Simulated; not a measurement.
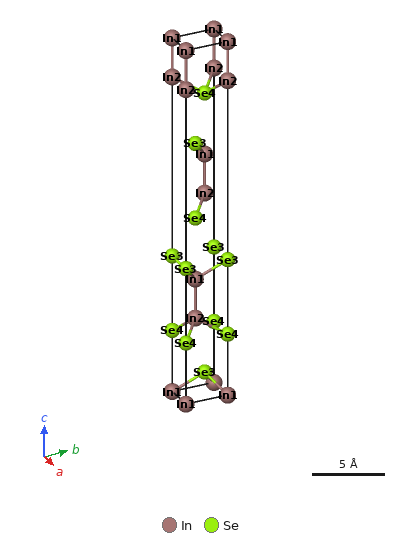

Figure 1. The structure as given in the input (ball-and-stick view of the cell 3 times as large as that of the calculation, set on its symmetry axes, seen slightly off an axis; atoms are numbered from 1 in the order of the input).

## Two runs on InSe

System: InSe (R3m, 4 atoms in the cell).
Method of run A: DFT, r2SCAN, plane waves, PAW, no spin polarisation.

The structure derives from an entry of the Crystallography Open Database. The geometry comes from this level: r2scan-rvv10. Text and figures count atoms from 1; the logs count them from 0 in places.

**Input, run A**
```yaml
crystal:
  lattice:
    - [2.0105578914, 1.1607961398, 8.4106657114]
    - [-2.0105578914, 1.1607961398, 8.4106657114]
    - [0.0, -2.3215922797, 8.4106657114]
  atoms:
    - { symbol: In, position: [0.0004771561, 0.0004771561, 0.0004771561] }
    - { symbol: In, position: [0.1108703981, 0.1108703981, 0.1108703981] }
    - { symbol: Se, position: [0.6169580812, 0.6169580812, 0.6169580812] }
    - { symbol: Se, position: [0.8276943647, 0.8276943647, 0.8276943647] }
kpoints:
  mp_grid: { grid: [8, 8, 8] }
  band_path:
    path:
      - [0.0, 0.0, 0.0]
      - [-0.5, -0.5, -0.5]
      - [-0.5, -0.1793653855, -0.8206346145]
      - [-0.1793653855, 0.1793653855, -0.5]
      - [0.0, 0.0, -0.5]
      - [0.0, 0.3396826928, -0.3396826928]
      - [-0.3396826928, 0.0, -0.6603173072]
      - [-0.5, 0.0, -0.5]
    npoints: 1
hamiltonian:
  xc: r2scan
scf:
  occupations: { method: fixed }
  n_extra_bands: 5
output:
  forces: true
  stress: true
  eigenvalues: true
  write_density: true
  write_potential: true
  elf: true
  volumetric_format: npy
```

Launched with:
```bash
dft run input.yaml --threads 4 --pin off --max-ram 9216MiB --backend cpu --events-out ev --progress --plain --runs-dir out
```

Hardware: 4 threads of Arm Neoverse V1, 24 GiB of memory available, shared host.

**Output, shortened to warnings, some set-up lines, iterations and results (run A)**
```
Basis set: ecut = 500 eV, 3001 PW (Γ), FFT grids on a1−a2, a2, −a2+a3, exchange–correlation on 120×256×120 points (64 copies of the dense FFT grid, shifted against one another)
Symmetry: 6 space group operations
k-points: 65 of 512 (time reversal used)
Initial density: superposition of atomic densities (neutral atoms: chi_scale 0, normalization atom), corrected by the library's trained network
[...]
SCF iter   1: F=—  HF=-22182.589914 eV  |F-HF|=—  |Δ(HF+E_count)|=         —  Δρ=5.93e-3  dr2=3.21e-2  dr2_τ=1.55e-2  ethr=1.77e-3  ⟨swp⟩=5.0  Hψ=7982  notcnv=0  defer=195
SCF iter   2: F=—  HF=-22182.602314 eV  |F-HF|=—  |Δ(HF+E_count)|=   1.24e-2  Δρ=2.48e-3  dr2=5.32e-3  dr2_τ=2.25e-4  ethr=5.53e-5  ⟨swp⟩=2.7  Hψ=4140  notcnv=0  defer=195
SCF iter   3: F=—  HF=-22182.602522 eV  |F-HF|=—  |Δ(HF+E_count)|=   2.08e-4  Δρ=6.81e-4  dr2=4.84e-4  dr2_τ=1.37e-5  ethr=9.17e-6  ⟨swp⟩=2.8  Hψ=3476  notcnv=0  defer=195
SCF iter   4: F=—  HF=-22182.602607 eV  |F-HF|=—  |Δ(HF+E_count)|=   8.51e-5  Δρ=1.70e-4  dr2=3.87e-5  dr2_τ=1.44e-6  ethr=8.35e-7  ⟨swp⟩=3.0  Hψ=4160  notcnv=0  defer=195
SCF iter   5: F=—  HF=-22182.602613 eV  |F-HF|=—  |Δ(HF+E_count)|=   6.00e-6  Δρ=5.39e-5  dr2=5.18e-6  dr2_τ=1.21e-7  ethr=6.68e-8  ⟨swp⟩=2.0  Hψ=4030  notcnv=0  defer=76
SCF iter   6: F=—  HF=-22182.602615 eV  |F-HF|=—  |Δ(HF+E_count)|=   1.69e-6  Δρ=1.65e-5  dr2=6.78e-7  dr2_τ=1.39e-8  ethr=8.93e-9  ⟨swp⟩=2.0  Hψ=3218  notcnv=0  defer=85
SCF iter   7: F=-22182.602615 eV  HF=-22182.602615 eV  |F-HF|=2.09e-8  |Δ(HF+E_count)|=   2.55e-7  Δρ=5.04e-6  dr2=3.94e-8  dr2_τ=2.88e-9  ethr=1.72e-10  ⟨swp⟩=14.1  Hψ=17726 …
SCF 1 converged in 7 iterations: F = -22182.602615 eV  dr2 = 3.94e-8
  Residual-converged pass: ⟨swp⟩=1.0  Hψ=2470  notcnv=0  max |occ|·‖R‖ = 7.0e-9 eV (tolerance 1.0e-8 eV)  dr2=3.94e-8  dr2_τ=2.88e-9  dr2_onsite=3.15e-9  max |Δocc| = 0.0e0
NSCF: frozen V_eff on 8 k-points
SCF converged after 7 iterations
Free energy (F): -22182.602615 eV
Harris-Foulkes:  -22182.602615 eV  (|F-HF|=2.09e-8)
Internal energy: -22182.602615 eV  (E = F + TS)
E sigma→0 (E₀):  -22182.602615 eV
Fermi energy:    6.975757 eV
--- Per-component energies (eV) ---
  E_band       = -959.841337
  E_kinetic    = 722.973425
  E_local      = -7938.772691  (includes V_loc(G=0)·N_el)
  E_nonlocal   = -454.857567
  E_hartree    = 3661.376669
  E_xc         = -597.937327
  E_vxc        = -424.092611  (∫ρ·V_xc dr)
  E_paw        = -12219.680139  (= ΣΔE_a)
  E_vpaw       = -213.006667  (= ΣTr[D̂ρ^β])
  E_aug_tail   = -0.000400  (compensation charges beyond the density's cutoff)
  E_vtau       = 25.166148  (kinetic-family band-sum trace: ∫τ·v_τ [+ j·A + Jᵃ·Aᵃ] dr)
  E_ewald      = -5354.106135
  E_core_change = -1.598449  (= ΣΔE_core)
  E_smearing   = -0.000000  (= −TS)
  E_closure    = 0.000000  (closes the sum)
  Σ components = -22182.602615   (vs F -22182.602615, Δ=0.00e0)
--- Forces (eV/Å), atoms counted from 1 ---
  atom   1  In     0.00000000     0.00000000    -0.01183715
  atom   2  In     0.00000000    -0.00000000     0.01117419
  atom   3  Se     0.00000000    -0.00000000     0.02982551
  atom   4  Se     0.00000000     0.00000000    -0.02917567
  max |Σ_I F_I| component: 1.31e-5 eV/Å
--- Stress (GPa, compression-positive) ---
        0.779794       0.000000       0.000000
        0.000000       0.779794      -0.000000
        0.000000      -0.000000       0.791166
  P = ⅓ Tr σ = 0.7836 GPa (7.836 kbar)
```

For run B the input was changed thus:
```diff
-  mp_grid: { grid: [8, 8, 8] }
+  mp_grid: { grid: [6, 6, 6] }
-  xc: r2scan
+  xc: pbe0
```

What does this change do to the results?

The total energies belong to different methods, so their difference says nothing on which is more stable or more accurate. The gap on the mesh goes from 0.82 to 1.71 eV. The pressure goes from 0.78 to 0.56 GPa. The largest force goes from 0.030 to 0.132 eV/Å. The functional changes from r2SCAN to PBE0. The SCF takes 22 iterations against 7. The default cutoff goes from 500 to 420 eV with the change. The irreducible k-points go from 65 to 32. The plane waves at Γ go from 3001 to 2309. On the same kind of shared host run B took about 15 times as long.

**Output, shortened to warnings, some set-up lines, iterations and results (run B)**
```
Warning: output.stress: scf.convergence.dr2_threshold = 1e-7 eV (the SCF's general default) is looser than the 4e-10 eV advised for a printed stress (1e-10 eV for each atom of the cell: 4). What an SCF threshold leaves in a stress goes as its square root, and in the free energy as the threshold itself, and one threshold admits the most on a small cell: of the crystals measured, under no hybrid …
Warning: output.stress: scf.exx.energy_threshold = 1e-6 eV is looser than the 4e-8 eV advised for a stress under a hybrid functional (1e-8 eV for each atom of the cell: 4). Every SCF of the exchange loop can meet its threshold on dr2 while the loop round them stops early: no threshold on dr2 bounds what that leaves in the stress. Set scf.exx.energy_threshold to 4e-8 eV or tighter. The threshold …
Basis set: ecut = 420 eV, 2309 PW (Γ), FFT grids on a1−a2, a2, −a2+a3, exchange–correlation on 54×120×54 points (8 copies of the dense FFT grid, shifted against one another)
Symmetry: 6 space group operations
k-points: 32 of 216 (time reversal used)
Initial density: superposition of atomic densities (neutral atoms: chi_scale 0, normalization atom), corrected by the library's trained network
[...]
SCF iter   1: F=—  HF=-22135.882218 eV  |F-HF|=—  |Δ(HF+E_count)|=         —  Δρ=1.88e-3  dr2=1.12e-2  ethr=1.77e-3  ⟨swp⟩=6.7  Hψ=4551  notcnv=0
SCF iter   2: F=—  HF=-22135.884728 eV  |F-HF|=—  |Δ(HF+E_count)|=   2.51e-3  Δρ=1.59e-3  dr2=2.03e-2  ethr=1.93e-5  ⟨swp⟩=4.9  Hψ=3343  notcnv=0  defer=1
SCF iter   3: F=—  HF=-22135.881149 eV  |F-HF|=—  |Δ(HF+E_count)|=   3.58e-3  Δρ=3.77e-4  dr2=4.46e-4  ethr=6.95e-7  ⟨swp⟩=4.0  Hψ=6129  notcnv=0  defer=1
SCF iter   4: F=—  HF=-22135.881174 eV  |F-HF|=—  |Δ(HF+E_count)|=   2.52e-5  Δρ=1.58e-4  dr2=1.86e-5  ethr=6.95e-7  ⟨swp⟩=3.3  Hψ=2665  notcnv=0
SCF iter   5: F=-22135.881219 eV  HF=-22135.881218 eV  |F-HF|=9.24e-7  |Δ(HF+E_count)|=   4.39e-5  Δρ=3.67e-5  dr2=2.09e-6  ethr=3.21e-8  ⟨swp⟩=4.3  Hψ=3055  notcnv=0
[... 16 lines ...]
SCF iter   7: F=-22145.394779 eV  HF=-22145.394779 eV  |F-HF|=3.64e-11  |Δ(HF+E_count)|=   2.63e-9  Δρ=3.02e-7  dr2=1.25e-10  ethr=1.22e-12 (applied; sched 1.00e-12)  …
SCF 3 converged in 7 iterations: F = -22145.394779 eV  dr2 = 1.25e-10
SCF iter   1: F=—  HF=-22145.394780 eV  |F-HF|=—  |Δ(HF+E_count)|=         —  Δρ=1.09e-6  dr2=1.12e-9  ethr=6.49e-10  ⟨swp⟩=2.7  Hψ=2430  notcnv=0
SCF iter   2: F=-22145.394780 eV  HF=-22145.394780 eV  |F-HF|=6.55e-11  |Δ(HF+E_count)|=   1.40e-9  Δρ=3.83e-7  dr2=1.65e-10  ethr=1.77e-12  ⟨swp⟩=4.9  Hψ=4301  notcnv=0
SCF 4 converged in 2 iterations: F = -22145.394780 eV  dr2 = 1.65e-10
  Residual-converged pass: ⟨swp⟩=2.2  Hψ=2249  notcnv=0  max |occ|·‖R‖ = 4.8e-7 eV (tolerance 4.9e-7 eV)  dr2=1.65e-10  dr2_onsite=1.24e-10  max |Δocc| = 0.0e0
hybrid outer 3: dexx = +7.049e-10 eV, tail = 6.03e-10 eV, Δε = 6.50e-5 eV (about 1.36e-5 eV left of the loop's levels), ΔF = 2.49e-4 eV/Å (tail 1.75e-4)
NSCF: frozen V_eff on 8 k-points
hybrid SCF converged: 3 outer / 17 inner (+5 warm-up), last move |dexx| = 7.05e-10 eV, tail = 6.03e-10 eV
Stability not checked: this state was not tested for a lower state beside it, because the functional holds exact exchange (a hybrid, or Hartree-Fock), whose exchange loop this test does not read (fock_operator; see scf.lower_state_search)
Free energy (F): -22145.394780 eV
Frozen-core exchange: fock
Harris-Foulkes:  -22145.394780 eV  (|F-HF|=6.55e-11)
Internal energy: -22145.394780 eV  (E = F + TS)
E sigma→0 (E₀):  -22145.394780 eV
Fermi energy:    6.466279 eV
--- Per-component energies (eV) ---
  E_band       = -1085.573486
  E_kinetic    = 721.847736
  E_local      = -7934.706741  (includes V_loc(G=0)·N_el)
  E_nonlocal   = -457.593651
  E_hartree    = 3660.288477
  E_xc         = -490.322653
  E_vxc        = -303.941644  (∫ρ·V_xc dr)
  E_exx        = -225.193979  (= α·E_x^exact, valence–valence)
  E_paw        = -12064.462141  (= ΣΔE_a)
  E_vpaw       = 18.633023  (= ΣTr[D̂ρ^β])
  E_aug_tail   = -0.001155  (compensation charges beyond the density's cutoff)
  E_ewald      = -5354.106135
  E_core_change = -1.144536  (= ΣΔE_core)
  E_smearing   = -0.000000  (= −TS)
  E_closure    = 0.000000  (closes the sum)
  Σ components = -22145.394780   (vs F -22145.394780, Δ=3.64e-12)
--- Forces (eV/Å), atoms counted from 1 ---
  atom   1  In     0.00000000     0.00000000    -0.07852165
  atom   2  In     0.00000000    -0.00000000     0.07583752
  atom   3  Se     0.00000000    -0.00000000     0.13174637
  atom   4  Se     0.00000000     0.00000000    -0.12906153
  max |Σ_I F_I| component: 7.07e-7 eV/Å
--- Stress (GPa, compression-positive) ---
        0.509919       0.000000       0.000000
        0.000000       0.509919      -0.000000
        0.000000      -0.000000       0.655691
  P = ⅓ Tr σ = 0.5585 GPa (5.585 kbar)
```

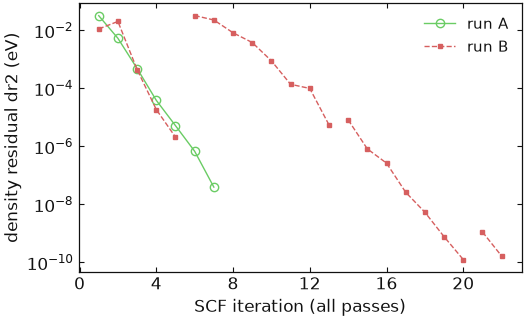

Figure 2. Convergence of the two runs: density residual dr2 against the SCF iteration. A break in a curve parts two SCF passes. Run A takes 7 iterations in all, and run B takes 22.

**The two runs side by side**

```csv
quantity,run A,run B
outcome,converged,converged
free energy per atom (eV),−5545.6507,−5536.3487
gap on the mesh (eV),0.82,1.71
pressure (GPa),0.78,0.56
largest force (eV/Å),0.030,0.132
SCF iterations,7,22
irreducible k-points,65,32
plane waves at Γ,3001,2309
wall time (shared host),25 s,6.1 min
```

For run B: Warnings: the exchange loop's threshold is looser than advised for the stress; the SCF threshold is looser than advised for the printed stress.
